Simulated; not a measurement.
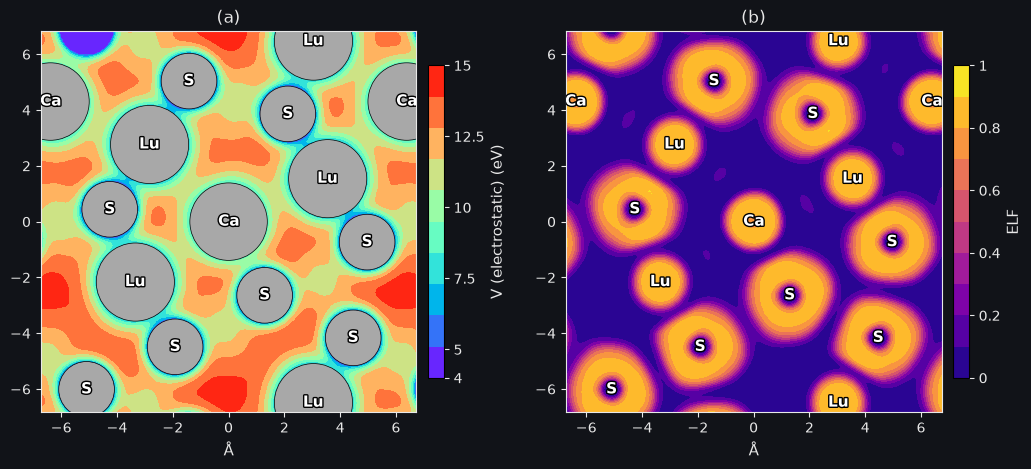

Figure 1: CaLu2S4. (a) electrostatic potential (local pseudopotential plus Hartree) felt by an electron; (b) electron localisation function on the (010) plane of the conventional cell. Grey discs cover the atomic cores in the potential map.

Space group Pnma.

All numbers below come from DFT, PBE, plane-wave PAW, default files, scalar-relativistic.

Core electrons are frozen (PAW), and the valence fields are smoothed inside the atomic spheres.

What does the map show?

The plane passes through Ca, Lu and S nuclei. Lu–S (2.68 Å): the ELF peaks at about 0.90 in the valence shell of S, 0.8 Å from its nucleus, and is about 0.35 at the midpoint. Lu–S (2.73 Å): the ELF peaks at about 0.90 in the valence shell of S, 0.8 Å from its nucleus, and is about 0.30 at the midpoint. Lu–S (2.77 Å): the ELF peaks at about 0.90 in the valence shell of S, 0.9 Å from its nucleus, and is about 0.30 at the midpoint. Ca–S (2.94 Å): the ELF peaks at about 0.90 in the valence shell of S, 0.9 Å from its nucleus, and is about 0.30 at the midpoint (a closed-shell, largely ionic contact). The features right at Ca and Lu lie inside the PAW spheres, where the map follows smoothed inner orbitals and isn't to be read closely. Outside the cores the potential energy rises away from the atoms and is highest about 2.1 Å from the nearest atoms; its zero is arbitrary.

Run time: the run behind this (28 atoms in its input) took 49 s on 4 threads (processor not recorded). The command was `dft run input.yaml --threads 4 --pin off --max-ram 8192MiB --backend cpu --events-out ev --progress --plain --runs-dir out`. The program was a development build.
